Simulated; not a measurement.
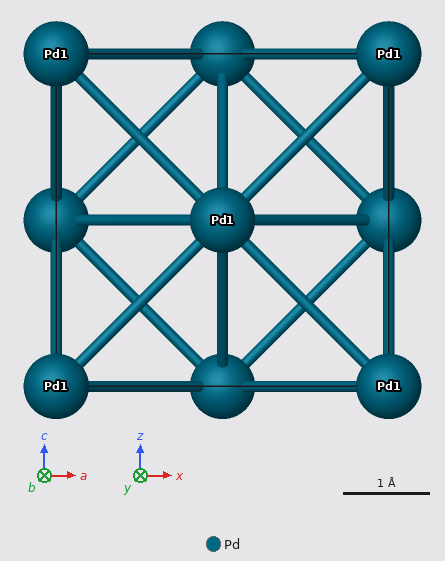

A scan of crystalline Pd (Fm-3m): the cell is strained in shear in the xz plane, with the atoms kept at their fractional coordinates. x, y and z are the Cartesian axes of the input. The picture shows the reference cell. A ball-and-stick model of the conventional cell (4 times the calculation's cell), seen along the b axis. Lengths and directions refer to the drawn axes.

The calculation used DFT PBEsol, scalar-relativistic, plane waves, PAW. (plane-wave cutoff 420 eV; k-point mesh 20 × 20 × 20; occupations gaussian; smearing width 0.15 eV; no spin polarisation). Energies (free energies at the smearing named) are counted from the cell as listed in its source, which wasn't relaxed.

```
Pd
1.0
     0.00000    1.94490    1.94490
     1.94490    0.00000    1.94490
     1.94490    1.94490    0.00000
Pd
1
Direct
  0.00000 0.00000 0.00000
```

What energies does the calculation give (the strain: −0.040, −0.030, −0.020, −0.010, 0.000, 0.005, 0.010, 0.015, 0.020, 0.025, 0.030, 0.035, 0.040)?

```tsv
engineering shear strain	energy change (meV/atom)
−0.040	5.61
−0.030	3.13
−0.020	1.38
−0.010	0.34
0.000	0.00
0.005	0.09
0.010	0.34
0.015	0.78
0.020	1.38
0.025	2.17
0.030	3.13
0.035	4.28
0.040	5.61
```

Points that are alike by symmetry were computed once.

The lowest computed point lies at the strain 0.00 (0.00 meV/atom). The unrelaxed reference is under a pressure of −2.2 GPa. The distortion takes the space group from Fm-3m to Immm. At the strain −0.04 the cell of the drawing goes a 3.890 → 3.891 Å, c 3.890 → 3.891 Å, β 90.0° → 92.3°.

Time and hardware: 9 of the runs behind this (PBEsol single point) took 2.8 to 19 s of wall time each (median 14 s), on one thread of Arm Neoverse V1. Launch command: `dft run input.yaml --threads 1 --pin off --max-ram 2560MiB --backend cpu --events-out ev --progress --plain --runs-dir out`. The hosts were shared with other jobs. The program was a development build.
